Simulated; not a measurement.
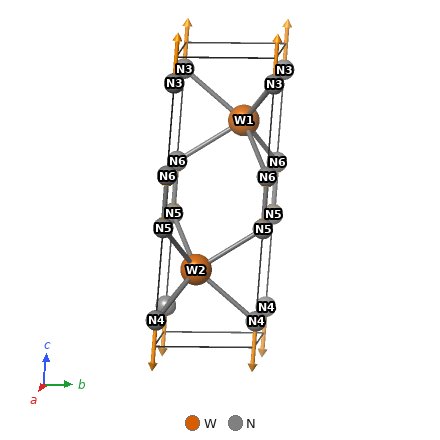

The system is WN₂ (P6_3/mmc, No. 194; 6 atoms in the cell); the picture shows the reference structure; orange arrows give the pattern of the mode. The energy is mapped over a normal mode and a strain (zone-centre modes of the 6-atom cell of this scan) (x along [1 0 0], y along [1 2 0], z along [0 0 1] of the conventional cell). First axis: amplitude of mode 18 (1094 cm⁻¹), largest displacement in the unstrained cell. Second axis: normal strain along z. Nothing is relaxed (the pattern is fixed in fractional coordinates). The scan uses a 7 × 7 grid. Points are written as (first, second). Energies: eV per cell, counted from the lowest grid point. Level of theory: DFT PBE, scalar-relativistic, plane waves, PAW. Settings: cutoff 520 eV, k-mesh 12×12×4 in the order of the run's cell vectors, gaussian smearing 0.05 eV, no spin polarisation.

Its coordinates:

```xyz
6
Lattice="2.9311 0.0000 0.0000 -1.4656 2.5384 0.0000 0.0000 0.0000 7.7858" Properties=species:S:1:pos:R:3 pbc="T T T"
W     0.0000    1.6923    5.8393
W     1.4656    0.8461    1.9464
N     0.0000    0.0000    7.0823
N     0.0000    0.0000    0.7035
N     0.0000    0.0000    3.1894
N     0.0000    0.0000    4.5964
```

Range: amplitude of mode 18 (1094 cm⁻¹), largest displacement in the unstrained cell from −0.06 to 0.06 Å; normal strain along z from −7.00 to 7.00 %.

Question: Predict the map.

Answer: The lowest grid point is at (0.00 Å, 0.00 %). No other kind of well shows on this grid. The highest grid point, (0.06 Å, −7.00 %), lies 2.28 eV above the lowest.

| second ↓, first → | −0.06 | −0.04 | −0.02 | 0.00 | 0.02 | 0.04 | 0.06 |
| --- | --- | --- | --- | --- | --- | --- | --- |
| 7.00 | 1.00 | 0.88 | 0.80 | 0.76 | 0.77 | 0.84 | 0.99 |
| 4.67 | 0.66 | 0.51 | 0.41 | 0.35 | 0.37 | 0.46 | 0.65 |
| 2.33 | 0.45 | 0.27 | 0.15 | 0.09 | 0.12 | 0.24 | 0.49 |
| 0.00 | 0.37 | 0.18 | 0.05 | 0.00 | 0.05 | 0.22 | 0.54 |
| −2.33 | 0.46 | 0.25 | 0.13 | 0.10 | 0.19 | 0.43 | 0.83 |
| −4.67 | 0.74 | 0.53 | 0.42 | 0.43 | 0.58 | 0.89 | 1.40 |
| −7.00 | 1.22 | 1.03 | 0.95 | 1.01 | 1.23 | 1.64 | 2.28 |

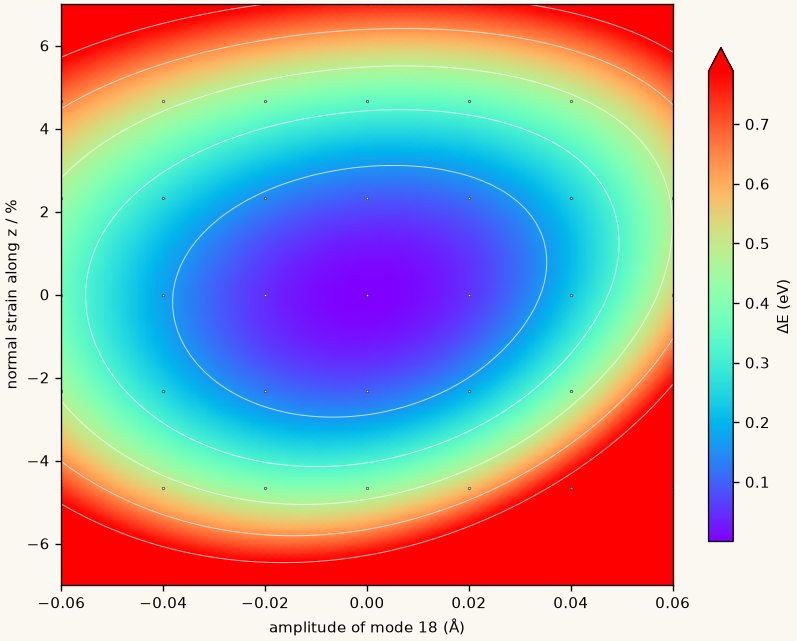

In the figure: a smooth colour map with a few white contour lines, dots at the grid points, one colour for all values above the top of the scale. Between grid points the surface is interpolated.

Each point was launched as `dft run input.yaml --threads 2 --pin off --max-ram 4096MiB --backend cpu --events-out ev --progress --plain --runs-dir out`. Time for the 49 points that were run: 6.2 min on 2 threads of Arm Neoverse N1 (shared host).

PAW datasets: the set soft_1.
